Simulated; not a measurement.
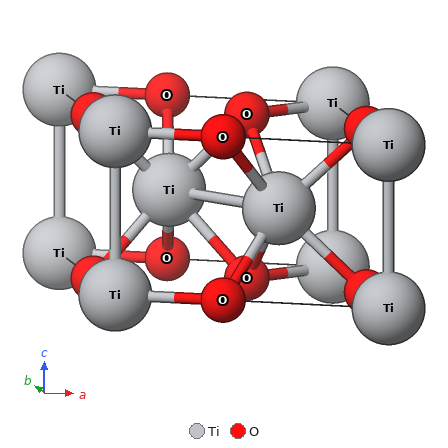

System: TiO, space group P-62m (No. 189). The picture shows the cell.

Structure:
```xyz
6
Lattice="4.9584 0.0000 0.0000 -2.4792 4.2941 0.0000 0.0000 0.0000 2.8360" Properties=species:S:1:pos:R:3 pbc="T T T"
Ti    2.4792    1.4314    1.4180
Ti    0.0000    2.8628    1.4180
Ti    0.0000    0.0000    0.0000
O     1.5007    2.5992    0.0000
O     1.9571    0.0000    0.0000
O    -0.9786    1.6949    0.0000
```

Method: one atom of a crystal moved along a line, all else fixed, by plane-wave density functional theory with PAW datasets, free energies less that of the undisturbed cell; scalar-relativistic. Level: PBEsol, no spin polarisation.

```
       setting                              value
   wave cutoff                             420 eV
        k mesh                           12×12×16
   occupations                           Gaussian
smearing width                            0.15 eV
       k shift             (0, 0, 0) (mesh steps)
         start                            relaxed
    moved atom                                  3
     direction  (0, 0, 1) (Cartesian unit vector)
```

What does the calculation give for the energy change against displacement? The displacement takes the values −0.30, −0.18, −0.06, 0.00, 0.12, 0.24 Å.

The energy rises on both sides of the starting structure, which is therefore the lowest of these points. The energy change is 0.4083 eV/cell at displacement −0.30 Å and 0.2644 eV/cell at 0.24 Å; the lowest computed point is at displacement 0.00 Å (0.0000 eV/cell).

```
displacement (Å)  energy change (eV/cell)
           -0.30                   0.4083
           -0.18                   0.1500
           -0.06                   0.0168
            0.00                   0.0000
            0.12                   0.0670
            0.24                   0.2644
```

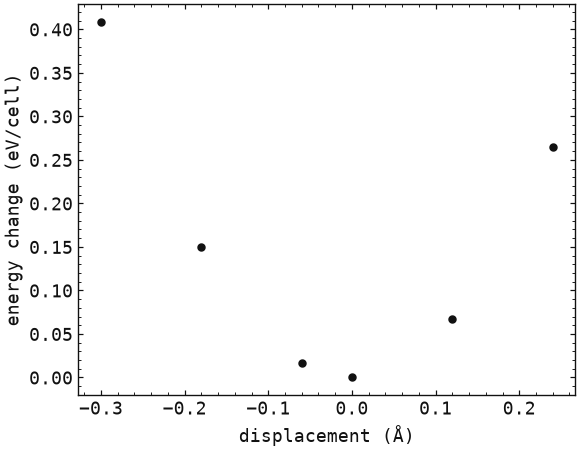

Limits of the calculation: no spin polarisation, a magnetic state may lie lower.

Cost: 6 of the runs behind this (PBEsol single point; inputs of 6 atoms) took 31 to 65 s of wall time each (median 48 s), on one thread of Arm Neoverse V1. Launch command: `dft run input.yaml --threads 1 --pin off --max-ram 2560MiB --backend cpu --events-out ev --progress --plain --runs-dir out`. The hosts were shared, and the program was a development build.
